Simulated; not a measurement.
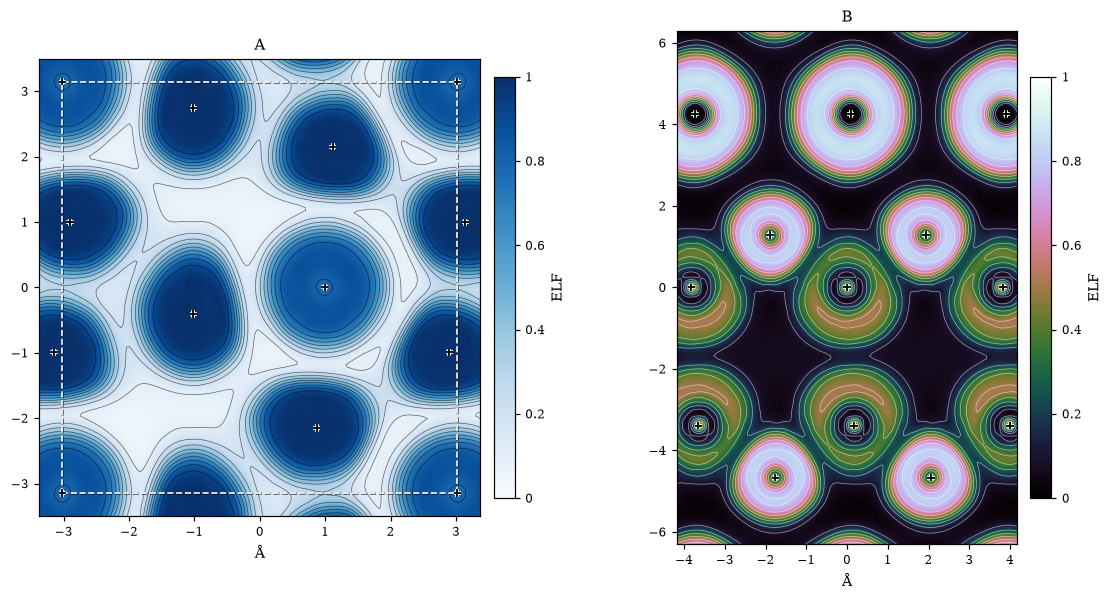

The ELF of 2 systems, each on a plane through atoms (crosses mark nuclei in the plane).

Level of theory: DFT PBEsol, scalar-relativistic, plane waves, PAW.

System 1: Bi₂SO₂, the (001) plane of the conventional cell. Space group Pnnm; a cell that goes back to a database of computed crystals (as listed there, or changed since), not necessarily the ambient phase.

```xyz
10
Lattice="3.8218 0.0000 0.0000 0.0000 11.9079 0.0000 0.0000 0.0000 3.8187" Properties=species:S:1:pos:R:3 pbc="T T T"
Bi    1.8239   10.2134    1.9094
Bi    1.9979    1.6945    1.9094
Bi    3.7348    7.6484    0.0000
Bi    0.0870    4.2595    0.0000
S     0.0000    0.0000    0.0000
S     1.9109    5.9540    1.9094
O     1.8473    8.9300    0.0000
O     1.9745    2.9779    0.0000
O     3.7582    8.9319    1.9094
O     0.0636    2.9760    1.9094
```

System 2: LuH₃, the (010) plane of the conventional cell. Space group P-3c1; a cell that goes back to a database of computed crystals (as listed there, or changed since), not necessarily the ambient phase.

```
CELL_PARAMETERS angstrom
6.04350 0.00000 0.00000
-3.02175 5.23383 0.00000
0.00000 0.00000 6.29494
ATOMIC_POSITIONS crystal
Lu 0.66373 0.00000 0.25000
Lu 0.33627 0.33627 0.25000
Lu 0.00000 0.66373 0.25000
Lu 0.66373 0.66373 0.75000
Lu 0.00000 0.33627 0.75000
Lu 0.33627 0.00000 0.75000
H 0.32242 0.97296 0.40783
H 0.65054 0.67758 0.40783
H 0.02704 0.34946 0.40783
H 0.32242 0.34946 0.90783
H 0.02704 0.67758 0.90783
H 0.65054 0.97296 0.90783
H 0.67758 0.02704 0.59217
H 0.34946 0.32242 0.59217
H 0.97296 0.65054 0.59217
H 0.67758 0.65054 0.09217
H 0.97296 0.32242 0.09217
H 0.34946 0.02704 0.09217
H 0.00000 0.00000 0.25000
H 0.00000 0.00000 0.75000
H 0.66667 0.33333 0.31447
H 0.66667 0.33333 0.81447
H 0.33333 0.66667 0.68553
H 0.33333 0.66667 0.18553
```

**Which map belongs to which system?**

Panel A is system 2, LuH₃: the plane holds Lu and H. Lu–H (2.05 Å): the ELF climbs to about 1 towards the hydrogen. Panel B is system 1, Bi₂SO₂: the plane holds Bi, S and O. Bi–O (2.28 Å): the ELF peaks at about 0.85 in the valence shell of O, 0.6 Å from its nucleus, and drops to about 0.20 between the two atoms (no shared electron pair shows on this line).

Wall time of the runs: PBEsol cell relaxation (24 atoms), 35 s on 8 threads of Intel Xeon Platinum 8259CL (Skylake/Cascade Lake); PBEsol single point (10 atoms), 3.1 min on 4 threads of AMD EPYC (Zen 3). Launch command of the longer: `dft run input.yaml --threads 4 --pin off --max-ram 10240MiB --backend cpu --events-out ev --progress --plain --runs-dir out`. This isn't a like-for-like benchmark. The hosts were shared with other jobs. The program was a development build.
